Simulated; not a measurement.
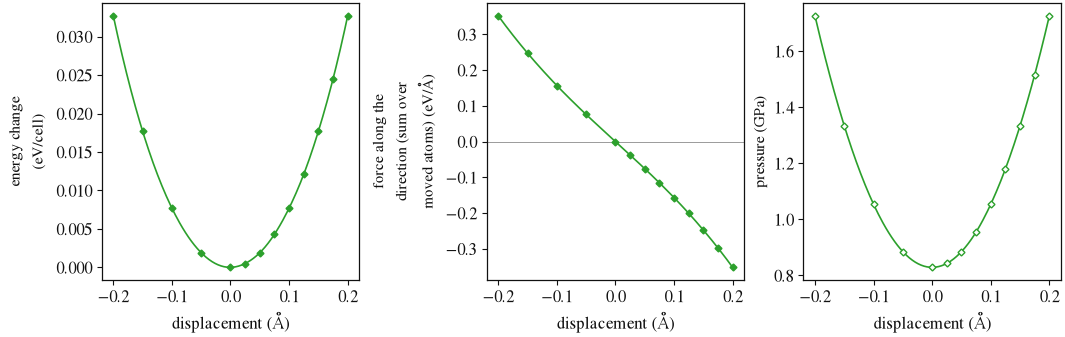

Plotted: energy change, force along the direction (sum over moved atoms) and pressure against displacement for PbF₂, space group Fm-3m (No. 225).

The given structure:
```
CELL_PARAMETERS angstrom
0.00000 2.96985 2.96985
2.96985 0.00000 2.96985
2.96985 2.96985 0.00000
ATOMIC_POSITIONS crystal
Pb 0.00000 0.00000 0.00000
F 0.25000 0.25000 0.25000
F 0.75000 0.75000 0.75000
```

How it was computed, with an electronic-structure code: all atoms of one element of a crystal moved along a line, all else fixed, by plane-wave density functional theory with PAW datasets, free energies less that of the undisturbed cell, pressure positive in compression; scalar-relativistic. Level: PBE with D3(BJ), no spin polarisation.

wave cutoff 420 eV; k mesh 8×8×8; occupations Gaussian; smearing width 0.05 eV; k shift (0, 0, 0) (mesh steps); start as given; moved element F; direction (0, 0, −1) (Cartesian unit vector).

The points at displacement −0.15, −0.05, 0.1 and 0.2 follow from computed ones by symmetry.

At which displacement is the energy change least?

Answer. The lowest computed point is at displacement 0.000 Å (0.0000 eV/cell), and no other minimum shows.

What does the force along the direction (sum over moved atoms) do across the range?

Answer. It falls from 0.3520 eV/Å at displacement −0.200 Å to −0.3520 eV/Å at 0.200 Å, and changes sign near 0.000 Å.

How does the pressure vary with displacement?

Answer. It goes from 1.726 GPa at displacement −0.200 Å to 1.726 GPa at 0.200 Å, not monotonically, with a low of 0.829 GPa at 0.000 Å.

What does the calculation give for the harmonic force constant k (E = k x²/2 near the start)?

Answer. 1.5 eV/Å².

Limits of the calculation: reference crystal is not relaxed.

Timing: 9 of the runs behind this (PBE+D3(BJ) single point; inputs of 3 atoms) took 1.7 to 5.5 s of wall time each (median 5.3 s), on one thread (processor not recorded). Launch command: `dft run input.yaml --threads 1 --pin off --max-ram 1228MiB --backend cpu --events-out ev --progress --plain --runs-dir out`. The program was a development build.
